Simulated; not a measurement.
The cell of TaO2F (P4/mmm). The cell is taken from the input geometry of an electronic-structure calculation (not necessarily at equilibrium).

```xyz
4
Lattice="3.8890 0.0000 0.0000 0.0000 3.8890 0.0000 0.0000 0.0000 4.1091" Properties=species:S:1:pos:R:3 pbc="T T T"
Ta    0.0000    0.0000    0.0000
O     0.0000    1.9445    0.0000
O     1.9445    0.0000    0.0000
F     0.0000    0.0000    2.0545
```

Bond valence s = exp((R0 − d)/b), R0 fitted to published crystal structures with b = 0.37 Å; R0 in Å: Ta5+–F 1.827; Ta5+–O 1.909.

Calculate the bond-valence sums (anions within 5 Å).

```
site              x, y, z  formal valence  bond-valence sum  difference
 Ta1  0.000, 0.000, 0.000              +5              4.74       -0.26
  O1  0.000, 0.500, 0.000              −2              1.83       -0.17
  F1  0.000, 0.000, 0.500              −1              1.09        0.09
```

The global instability index (root mean square of the differences over all atoms) is 0.18 v.u.: moderate strain, common in real structures. The cell was not relaxed for this table, and a volume that is off by a few per cent shifts all sums together.

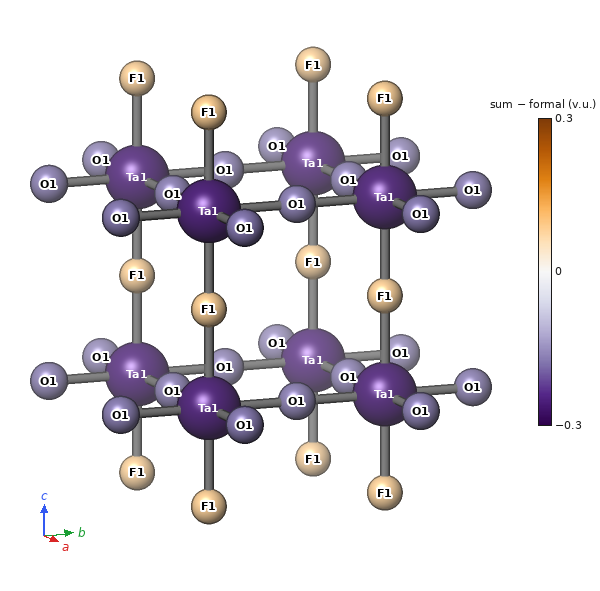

Atoms coloured by sum less the size of the formal valence, view slightly off an axis.

The PBE single point behind this (4 atoms in its input) took 4.9 s on one thread (processor not recorded). The program was a development build.
